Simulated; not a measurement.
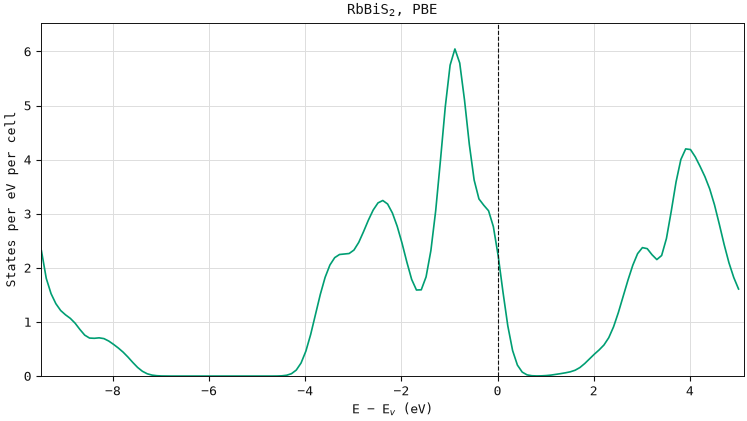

Density of states. Energies are counted from the top of the valence band. The DOS curve is built from the levels of the k mesh with Gaussians 0.55 eV wide, which also blur the band edges; ripples of that width can come from the mesh.

System: RbBiS₂, space group R-3m (No. 166), 4 atoms in the primitive cell, relaxed with r2SCAN.

```xyz
4
Lattice="2.0798 1.2008 7.7100 -2.0798 1.2008 7.7100 0.0000 -2.4015 7.7100" Properties=species:S:1:pos:R:3 pbc="T T T"
Rb    0.0000    0.0000   11.5650
Bi    0.0000    0.0000    0.0000
S     0.0000    0.0000   16.9757
S     0.0000    0.0000    6.1544
```

PBE, built-in PAW set, no spin polarisation, no spin-orbit coupling, 8×8×8 k mesh, 420 eV cutoff, Fermi-Dirac smearing of 0.02 eV.

Q: Metal or insulator, going by the density of states?

A: There is a gap; over the k points computed it is 1.38 eV (indirect; the smallest direct gap on the k mesh is 1.76 eV).

Q: Where is the tallest peak of the filled states in the window?

A: Within the window shown, the tallest peak of the filled states lies 0.9 eV under the valence-band top, at about 6 states per eV and cell.

Spin-orbit coupling is left out, which matters for Bi. The cell comes from a database of computed structures, and whether it is the stable form of this composition wasn't checked.

The PBE band structure behind this (4 atoms in its input) needed 15 s of wall time on 2 threads of Arm Neoverse N1. Launch command: `dft run input.yaml --threads 2 --pin off --max-ram 2211MiB --backend cpu --events-out ev --progress --plain --runs-dir out`. The host was shared with other jobs. The program was a development build.
